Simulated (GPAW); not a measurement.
This input was run:

```python
from ase import Atoms
from ase.dft.bandgap import bandgap
from ase.io import write
from ase.units import GPa
from gpaw import GPAW, PW

atoms = Atoms(['Pt', 'Sn', 'Sn'],
              cell=[[0.0, 3.2125, 3.2125],
                    [3.2125, 0.0, 3.2125],
                    [3.2125, 3.2125, 0.0]],
              scaled_positions=[[0.0, 0.0, 0.0],
                                [0.75, 0.75, 0.75],
                                [0.25, 0.25, 0.25]],
              pbc=True)

calc = GPAW(mode=PW(600),
            xc='LDA',
            kpts={'size': (7, 7, 7), 'gamma': True},
            occupations={'name': 'fermi-dirac', 'width': 0.05},
            nbands=36,
            convergence={'density': 1e-05, 'energy': 1e-05},
            maxiter=150,
            txt='gpaw.txt')
atoms.calc = calc
energy = atoms.get_potential_energy()
forces = atoms.get_forces()
stress = atoms.get_stress()
calc.write('gs.gpw')
write('result.traj', atoms)
print(f'Energy: {energy:.6f} eV')
print('Forces (eV/A):')
print(forces.round(4))
print('Stress (GPa):', (stress / GPa).round(3))
print('Fermi level:', round(calc.get_fermi_level(), 4), 'eV')
print(f'Gap: {bandgap(calc)[0]:.4f} eV, direct: {bandgap(calc, direct=True)[0]:.4f} eV')

path = atoms.cell.bandpath('GXWKGLUWLK,UX', npoints=100, eps=1e-4)
bs_calc = calc.fixed_density(kpts=path, symmetry='off', nbands=53,
                             convergence={'bands': 'CBM+6.0', 'eigenstates': 1e-6}, txt='bands.txt')
bs = bs_calc.band_structure()
bs.write('bs.json')
print(f'Gap on the path: {bandgap(bs_calc)[0]:.4f} eV')
```

System: fluorite-type PtSn2, space group Fm-3m, 3 atoms in the primitive cell.

Computed with GPAW: LDA, the program's PAW data sets (release 1.2.1) made for this functional, no spin polarisation, no spin-orbit coupling, 7×7×7 k mesh, 600 eV cutoff, Fermi-Dirac smearing of 0.05 eV.

Predict the main features of the band structure. The path is Γ–X–W–K–Γ–L–U–W–L–K|U–X.

A metal: 3 bands cross the Fermi level along this path. Bands cross the Fermi level on Γ–X, X–W, K–Γ, Γ–L and U–X, and not on W–K, L–U, U–W, W–L and L–K. At W the nearest levels lie 2.29 eV below and 2.07 eV above the Fermi level.

Spin-orbit coupling is left out, which matters for Pt and Sn. The k mesh is thin for a metal, so its Fermi level is uncertain. Bands are joined in order of energy, so crossings between the computed points show as kinks or gaps.

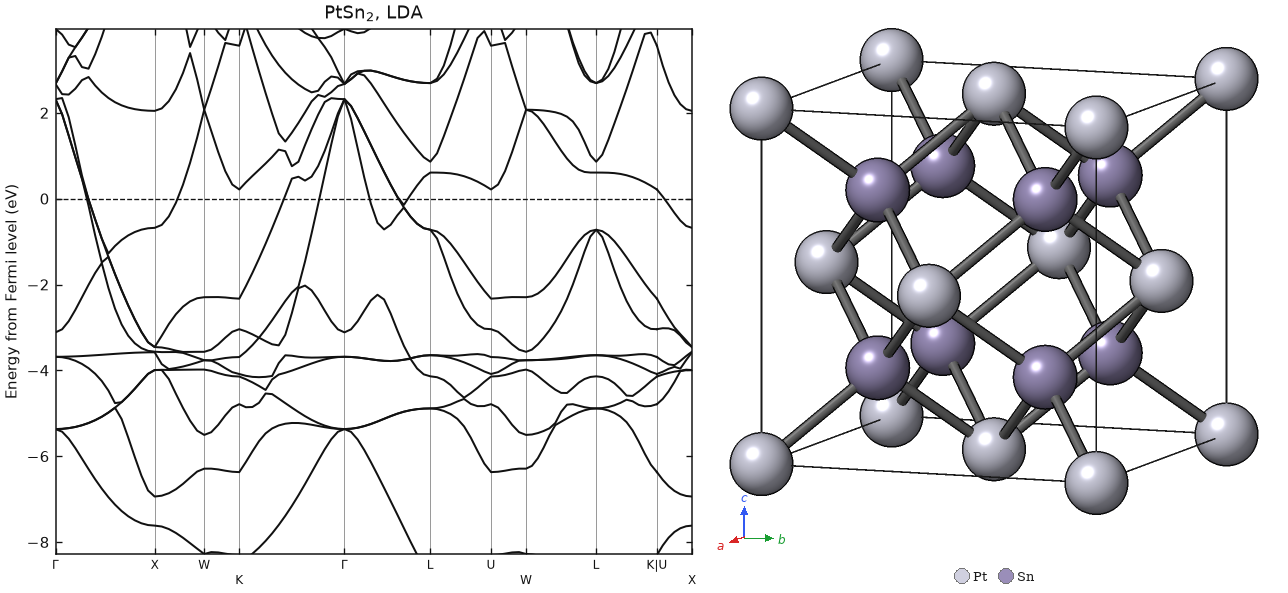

Band structure, beside the structure. Energies are counted from the Fermi level.

Cost: the LDA band structure behind this (3 atoms in its input) took 2.5 min of wall time on one thread of Arm Neoverse V2. The host was shared with other jobs.
